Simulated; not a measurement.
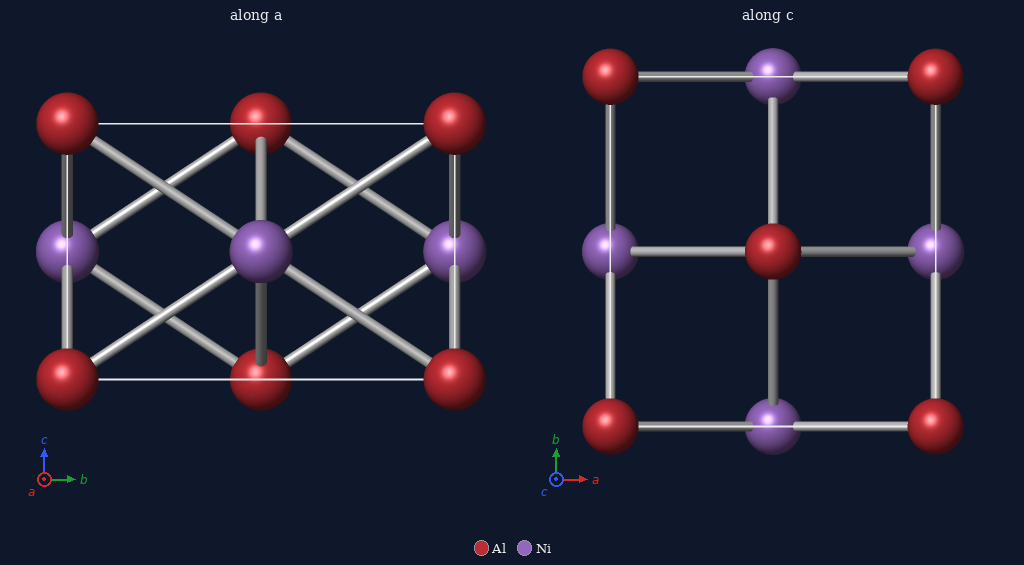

The figure gives a ball-and-stick picture of the atoms, viewed along the a axis and along the c axis. The conventional unit cell is drawn as a box.

AlNi, space group Cmmm (No. 65), a = 4.09 Å, b = 4.39 Å, c = 2.90 Å, α = 90.00°, β = 90.00°, γ = 90.00°.

Run with DFT PBE, scalar-relativistic, plane waves, PAW and these settings: E_cut = 420 eV, k-points about 0.11 Å⁻¹ apart, Gaussian smearing of 0.15 eV, no spin polarisation (a spin-restricted run, not always the ground state).

How large a gap does the method give, if there is one?

No gap: in this calculation bands cross the Fermi level.

Would the cell expand or shrink if it could?

The computed pressure is -9.1 GPa (stretched: it would shrink). The stress isn't hydrostatic: its largest component is 16.3 GPa in size.

Starting structure: a structure listed in the Materials Project. The cell was then strained or its atoms displaced on purpose. It was the input of a calculation with the program.

At this level of theory the cell isn't at rest (stretched, at -9 GPa), so its distances can differ from those at equilibrium, the more so the softer the solid.

Cost: the PBE single point behind this (2 atoms in its input) took 16 s on one thread of AMD EPYC 7R43 (Zen 3), with a peak memory of 0.73 GiB. Command: `dft run input.yaml --threads 1 --pin off --max-ram 2560MiB --backend cpu --events-out ev --progress --plain --runs-dir out`. The host was shared, so the time is rough. The program was a development build.
